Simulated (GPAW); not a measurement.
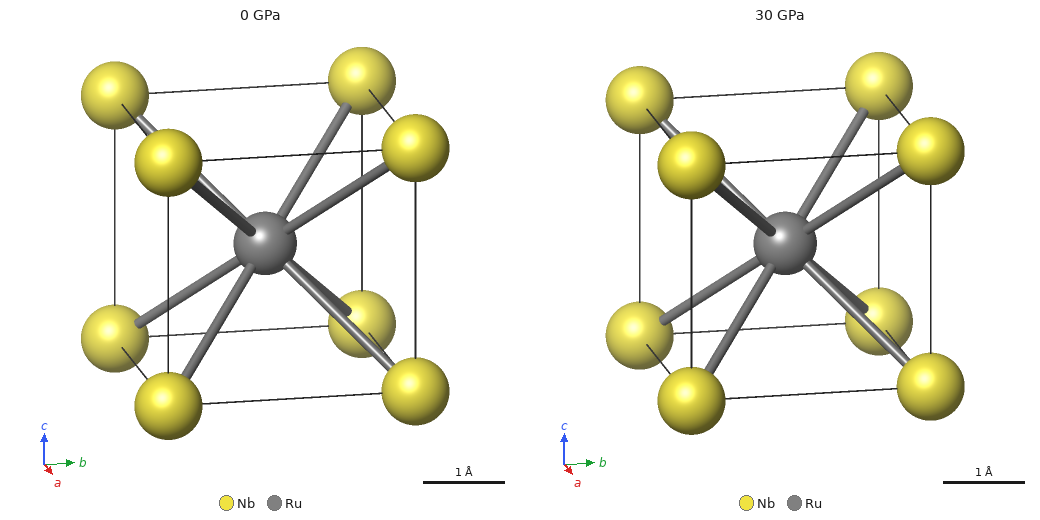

NbRu, caesium chloride (CsCl, B2) type, space group Pm-3m (No. 221), relaxed (cell and atoms) under a series of hydrostatic pressures; the conventional cell is drawn at the lowest and the highest, to one scale (sticks follow a distance rule). The start was a structure as deposited in the Crystallography Open Database.

Alike in all runs: GPAW 26.7.0; functional PBEsol; potentials PAW data sets generated in the run's folder for this functional; cutoff 600 eV; k mesh 8 × 8 × 8 on the run's cell of 2 atoms; occupations fermi-dirac, width 0.05 eV; no spin polarisation; no spin-orbit coupling.

| pressure (GPa) | volume (Å³/atom) | a (Å) |
| --- | --- | --- |
| 0.0 | 15.432 | 3.137 |
| 2.0 | 15.311 | 3.129 |
| 5.0 | 15.140 | 3.117 |
| 10.0 | 14.875 | 3.099 |
| 19.9 | ? | ? |
| 29.8 | 14.008 | 3.037 |

> What equation of state do the given rows imply, and what volume does it predict for the missing row?

The fit gives V0 = 15.43 Å³/atom, B0 = 251 GPa and B0′ = 4.3, which puts the volume at 19.9 GPa at 14.41 Å³/atom. The run gave volume 14.409 Å³/atom; a 3.066 Å.

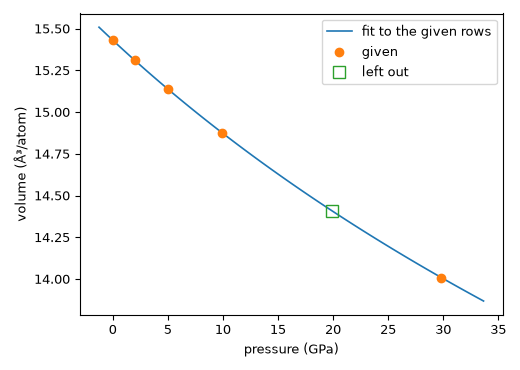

Volume against pressure, with the fit. The structure was kept in its own symmetry, so a change to another phase within this range wouldn't be seen.

Caveat: later steps reuse the first step's grids.

Run times: 6 timed runs behind this (PBEsol cell relaxation; inputs of 2 atoms) took 80 to 84 s of wall time each (median 83 s), on one thread of Intel Xeon Platinum 8259CL (Skylake/Cascade Lake). The hosts were shared with other jobs, which can slow a run.
